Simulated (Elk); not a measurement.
Take the following structure.

```cif
data_structure
_symmetry_space_group_name_H-M 'F m -3 m'
_symmetry_Int_Tables_number 225
_cell_length_a 5.9100
_cell_length_b 5.9100
_cell_length_c 5.9100
_cell_angle_alpha 90.000
_cell_angle_beta 90.000
_cell_angle_gamma 90.000
_cell_volume 206.43
loop_
_atom_site_label
_atom_site_type_symbol
_atom_site_symmetry_multiplicity
_atom_site_Wyckoff_symbol
_atom_site_fract_x
_atom_site_fract_y
_atom_site_fract_z
_atom_site_occupancy
Al1 Al 8 c 0.25000 0.75000 0.75000 1
Pt1 Pt 4 a 0.00000 0.00000 0.00000 1
```

### Describe what this structure looks like.

The solid is Al₂Pt. The atoms follow space group Fm-3m (No. 225); the Bravais lattice is face-centred cubic. The prototype is fluorite (CaF₂ type). Atoms per cell: 12 (8 Al, 4 Pt). Each Al atom is coordinated by four Pt in a tetrahedral arrangement at 2.56 Å. The coordination shell of Pt holds eight Al in a cubic arrangement at 2.56 Å. The bonds build a three-dimensional framework.

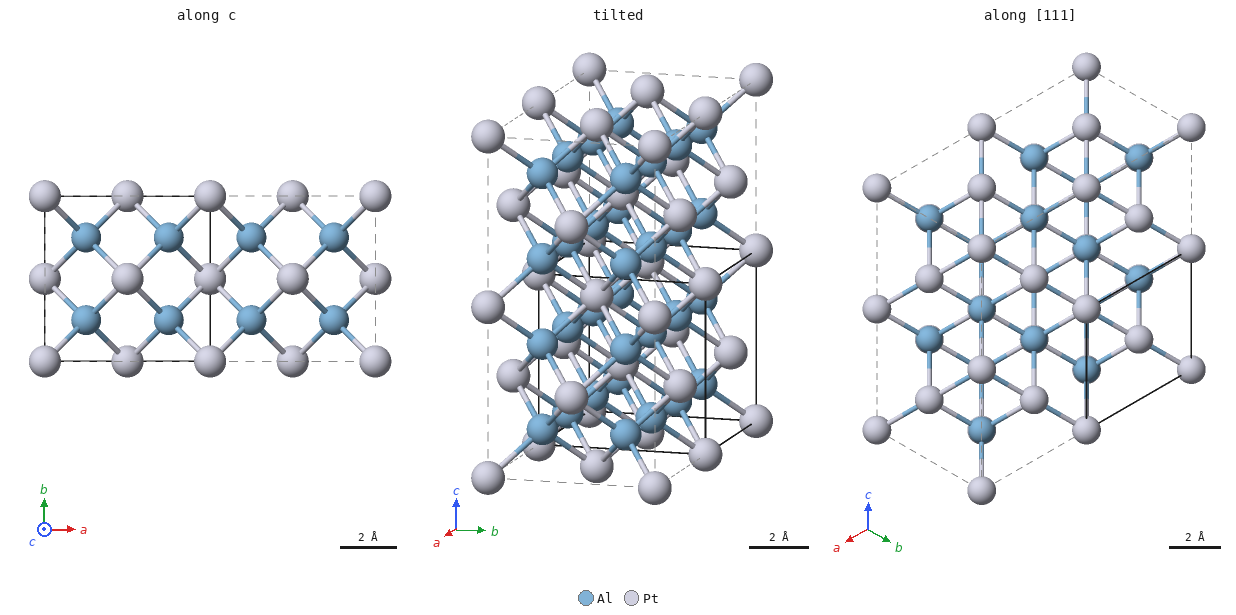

The figure gives a ball-and-stick picture of the atoms, viewed along the c axis, slightly off an axis and along [111]. Shown are 2×1×2 repeats of the conventional unit cell, one of them outlined in solid lines.

The structure comes from a structure as deposited in the Crystallography Open Database. Earlier steps of the study may have refined or changed the cell and positions. It went into a calculation with Elk.

Time and hardware: the Elk run behind this (3 atoms in its input) needed 61 s (wall time) on one thread of Intel Xeon Platinum 8259CL (Skylake/Cascade Lake). Command: `OMP_NUM_THREADS=1 elk`. The host was shared with other jobs, which can slow a run.
